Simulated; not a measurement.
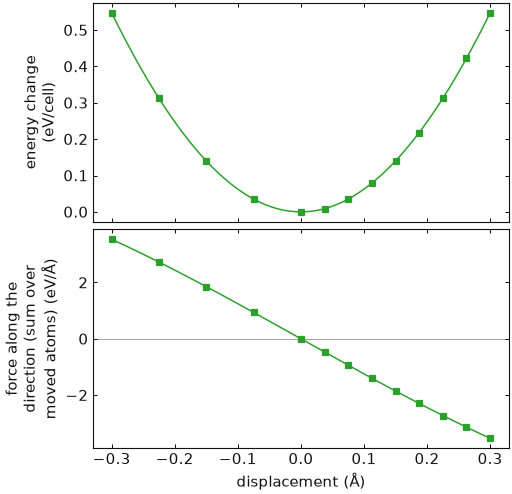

Calculation: all atoms of one element of a crystal moved along a line, all else fixed, by plane-wave density functional theory with PAW datasets, free energies less that of the undisturbed cell; scalar-relativistic. Level: PBEsol, no spin polarisation.

```csv
setting,value
wave cutoff,420 eV
k mesh,6×6×6
occupations,Gaussian
smearing width,0.03 eV
k shift,"(0, 0, 0) (mesh steps)"
start,relaxed
moved element,Si
direction,"(0, 0, 1) (Cartesian unit vector)"
```

Starting cell:
```
CELL_PARAMETERS angstrom
5.45918 0.00000 0.00000
0.00000 5.45918 0.00000
0.00000 0.00000 5.45918
ATOMIC_POSITIONS crystal
Si 0.25260 0.25260 0.25260
Si 0.00000 0.50000 0.50000
Si 0.50000 0.50000 0.00000
Si 0.50000 0.00000 0.50000
Si 0.74740 0.25260 0.74740
Si 0.74740 0.74740 0.25260
Si 0.25260 0.74740 0.74740
Ge 0.00000 0.00000 0.00000
```

**Figure.** Energy change and force along the direction (sum over moved atoms) against displacement for Si₇Ge, space group P-43m (No. 215).

The points at displacement −0.225, −0.075, 0.15 and 0.3 follow from computed ones by symmetry.

The energy rises on both sides of the starting structure, which is therefore the lowest of these points. The energy change is 0.5474 eV/cell at displacement −0.3000 Å and 0.5474 eV/cell at 0.3000 Å; the lowest computed point is at displacement 0.0000 Å (0.0000 eV/cell), in a single well. The force along the direction (sum over moved atoms) falls from 3.54 eV/Å at displacement −0.3000 Å to −3.54 eV/Å at 0.3000 Å, and changes sign near 0.000 Å. The harmonic force constant k (E = k x²/2 near the start) is 12.6 eV/Å².

Cost: 9 of the runs behind this (PBEsol single point; inputs of 8 atoms) needed 5.3 to 7 s of wall time each (median 5.5 s), on 2 threads of Intel Xeon 6975P-C (Granite Rapids) or Intel Xeon Platinum 8259CL (Skylake/Cascade Lake). Launch command: `dft run input.yaml --threads 2 --pin off --max-ram 5120MiB --backend cpu --events-out ev --progress --plain --runs-dir out`. The hosts were shared, so the times are rough. The program was a development build.
